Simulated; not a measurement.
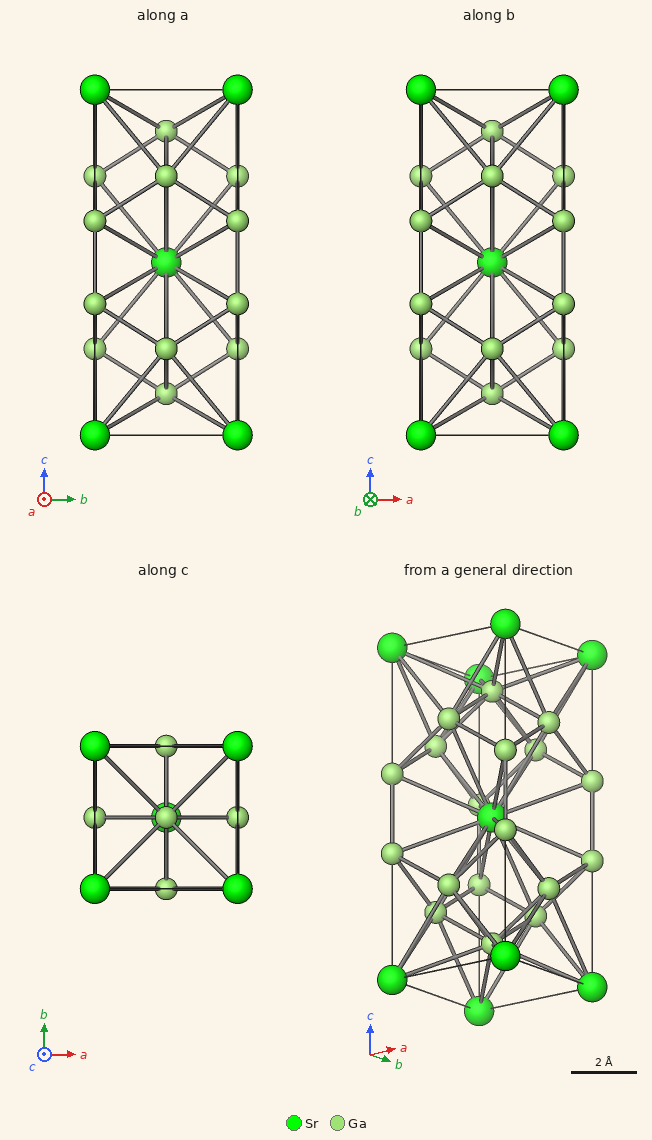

Shown here is a ball-and-stick view of the crystal, taken along the a axis, along the b axis, along the c axis and from a general direction. The frame is the conventional unit cell; atoms at its boundary are shown with their periodic copies.

The lattice constants are a = 4.44 Å, b = 4.44 Å, c = 10.74 Å, α = 90.00°, β = 90.00°, γ = 90.00°.

> What composition does the cell have?

SrGa₄. The cell holds 2 Sr, 8 Ga, counting shared atoms by their share.

> Which of the Bravais lattices applies?

Body-centred tetragonal.

> Determine the space group.

I4/mmm (No. 139), with Sr on 2a, Ga on 4e and Ga on 4d.

> What surrounds each Sr atom?

16 Ga at about 3.4 to 3.5 Å.

> What kind of network do the bonds form?

The bonds build a three-dimensional framework.

The model is a structure as deposited in the Crystallography Open Database, scaled to 99.8 % of the listed volume; its atoms and cell weren't optimised. A calculation with the program used it as input.

The run behind this (5 atoms in its input) took 2.5 min of wall time on one thread (processor not recorded). The program was a development build.
